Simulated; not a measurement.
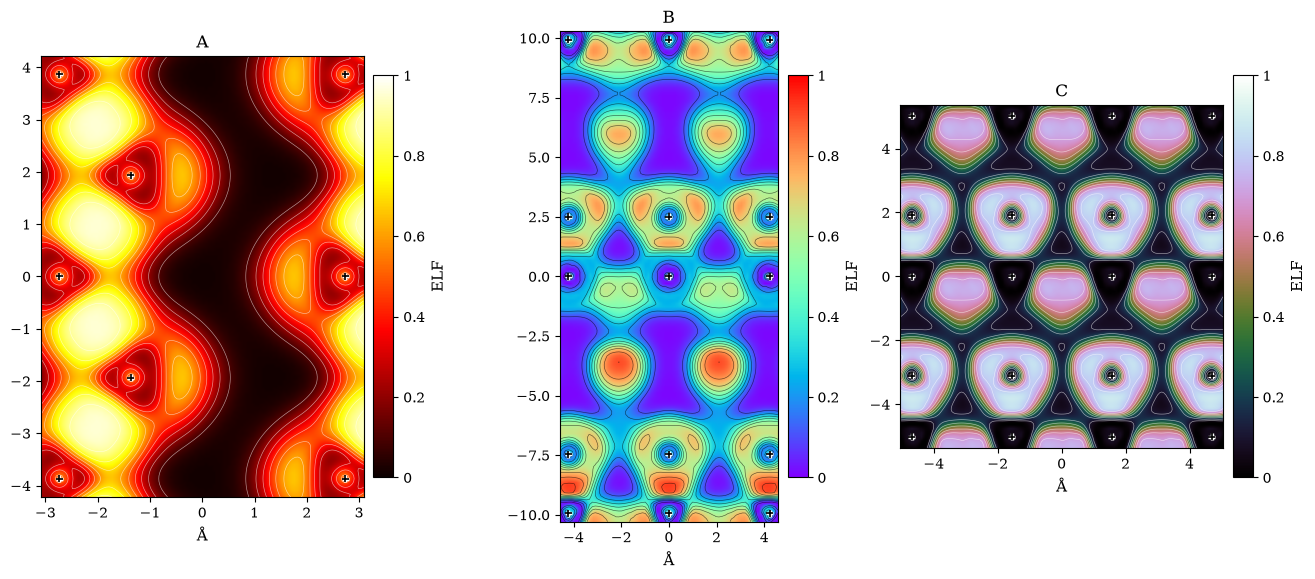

The electron localisation function of 3 systems, each on a plane through atoms (crosses mark nuclei in the plane).

All numbers below come from DFT PBE, scalar-relativistic, plane waves, PAW.

System 1: AlN, the (100) plane of the conventional cell. Space group P6₃mc.

```yaml
crystal:
  lattice:
    - [3.13024, 0.00000, 0.00000]
    - [-1.56512, 2.71087, 0.00000]
    - [0.00000, 0.00000, 5.01798]
  atoms:
    - { symbol: Al, position: [0.33333, 0.66667, 0.00173] }
    - { symbol: Al, position: [0.66667, 0.33333, 0.50173] }
    - { symbol: N, position: [0.33333, 0.66667, 0.38327] }
    - { symbol: N, position: [0.66667, 0.33333, 0.88327] }
```

System 2: Si, the (101) plane of the conventional cell. Space group Fd-3m; a structure from a database of computed crystals, not necessarily the ambient phase.

```
Si
1.0
     5.47009    0.00000    0.00000
     0.00000    5.47009    0.00000
     0.00000    0.00000    5.47009
Si
8
Direct
  0.25000 0.25000 0.25000
  0.75000 0.75000 0.25000
  0.75000 0.25000 0.75000
  0.25000 0.75000 0.75000
  0.00000 0.00000 0.00000
  0.50000 0.50000 0.00000
  0.50000 0.00000 0.50000
  0.00000 0.50000 0.50000
```

System 3: AlGaAs₂, the (100) plane of the conventional cell. Space group R3m; a structure from a database of computed crystals, not necessarily the ambient phase; changed on purpose from its base cell (strain +0.0400 x Voigt [1, 1, 0, 0, 0, 0], atoms carried along); computed pressure about −4 GPa in this cell.

```
Al Ga As
1.0
     4.21947    0.00000    0.00000
    -2.10973    3.65417    0.00000
     0.00000    0.00000   19.87172
Al Ga As
3 3 6
Direct
  0.66667 0.33333 0.33307
  0.33333 0.66667 0.66640
  0.00000 0.00000 0.99973
  0.33333 0.66667 0.16683
  0.00000 0.00000 0.50017
  0.66667 0.33333 0.83350
  0.00000 0.00000 0.12464
  0.66667 0.33333 0.45797
  0.33333 0.66667 0.79131
  0.33333 0.66667 0.29213
  0.00000 0.00000 0.62546
  0.66667 0.33333 0.95879
```

**Which map belongs to which system?**

Panel A is system 2, Si: the plane holds Si. Si–Si (2.37 Å): the ELF peaks at about 0.95 between the atoms: a shared electron pair. Panel B is system 3, AlGaAs₂: the plane holds Al, Ga and As. Al–As (2.48 Å): the ELF peaks at about 0.90 between the atoms, as expected for localised, covalent bonding. Panel C is system 1, AlN: the plane holds Al and N. Al–N (1.91 Å): the ELF peaks at about 0.90 in the valence shell of N, 0.7 Å from its nucleus, and is about 0.85 at the midpoint.

Wall time of the runs: PBE cell relaxation (2 atoms), 2.1 s on 4 threads; PBE single point (2 runs, 4 atoms), 3.8 s to 2.3 min each on 1 to 4 threads. They ran on Arm Neoverse N1. Launch command of the longest: `dft run input.yaml --threads 1 --pin off --max-ram 2560MiB --backend cpu --events-out ev --progress --plain --runs-dir out`. The times give a sense of scale, and aren't a controlled comparison. The hosts were shared, so the times are rough. The program was a development build.
